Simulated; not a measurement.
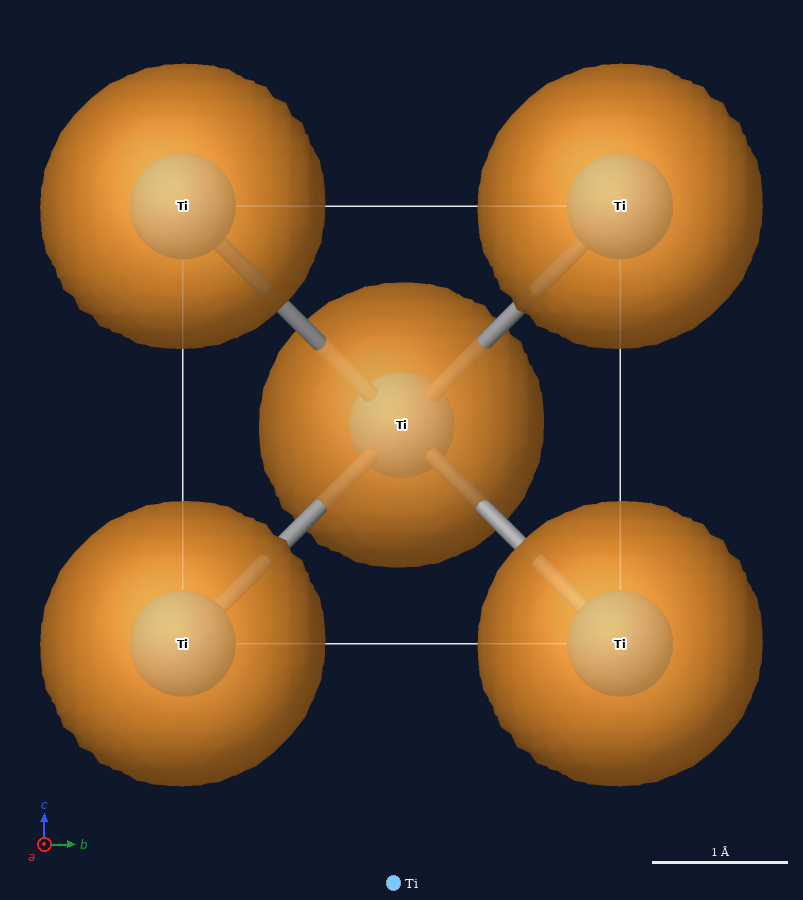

Figure. Ti. Isosurface of the valence charge density (pseudo) at 0.3 e/Å³ (orange), seen along the a axis. Sticks mark near contacts.

Space group Im-3m.

Method: Kohn-Sham DFT of a periodic cell, PBE, built-in PAW.

The density is the valence pseudo-density of a PAW calculation; it isn't the true density close to the nuclei.

```
CELL_PARAMETERS angstrom
3.25487 0.00000 0.00000
0.00000 3.25487 0.00000
0.00000 0.00000 3.25487
ATOMIC_POSITIONS crystal
Ti 0.00000 0.00000 0.00000
Ti 0.50000 0.50000 0.50000
```

### How is the density connected at this value?

At this value the density breaks into separate islands; it holds about 80 % of the electrons treated as valence (semicore included). It bridges none of the near contacts. It is pinched off along the shortest Ti–Ti (2.82 Å) contacts. On the grid the lowest density along these lines, outside the cores, is 0.19 e/Å³ (Ti–Ti, 2.82 Å).

Cost: the PBE cell relaxation behind this took 1.9 s (wall time) on 2 threads of Arm Neoverse V1, with a peak memory of 0.28 GiB. The host was shared, so the time is rough. The program was a development build.
